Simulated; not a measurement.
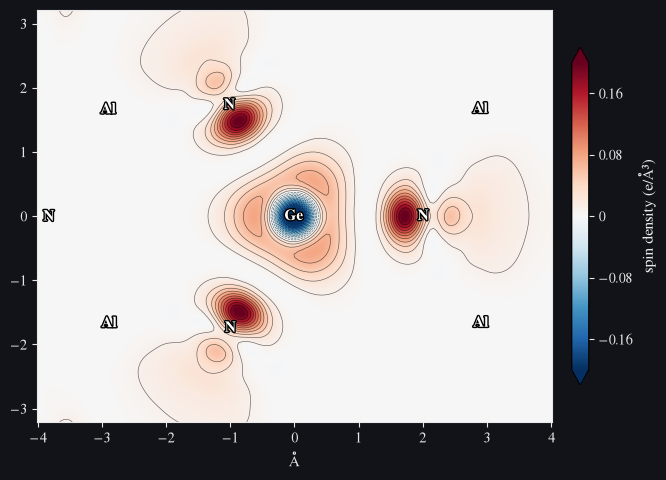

*Ge on an aluminium site in AlN (48-site supercell, relaxed). Spin density (up less down): a map on a plane through the defect site (centre) and two of its neighbours; periodic copies of the defect may show near the edges.*

Host space group P6_3/mmc; k mesh 2×2×2, Gaussian smearing of 0.05 eV; spin-polarised. The host cell comes from a database of computed structures, not from a measurement. Periodic copies of the defect are only 7.1 Å apart, so its states may overlap. The defect started at one place with small seeded moments; other sites and spin states weren't tried.

All numbers below come from an electronic-structure code, DFT PBE, scalar-relativistic, plane waves, PAW.

Core electrons are frozen (PAW), so the fields are smoothed inside the atomic spheres.

**How large is the moment, and where does it sit?**

The supercell carries 0.8 μB, not a whole number, so levels are partly filled under the smearing. The unpaired spin is localised: about 75 % of it stands above the even share that like atoms far from the site hold, and about 80 % lies on the six atoms within 2.2 Å of the site, out of 48. The largest shares are on the Ge atom at the site (25 %), three N atoms 2.0 Å from the site (40 % together) and two N atoms 2.2 Å from the site (15 % together). Shares are sums over atomic cells sized by the Bader volumes, so neighbours' cells catch the tails of the central atom's orbitals, and their own moments can be near zero or opposite. The cell has no gap at its Fermi level, so the moment rests on partly filled levels; PBE's spreading of carriers and the small cell can cause this, and an isolated defect may keep a whole moment.

Run times: 2.4 min (neutral defect) and 2.4 s (perfect supercell), on 4 threads of AMD EPYC 9R45 96-Core Processor (Zen 5), with other jobs on the host.
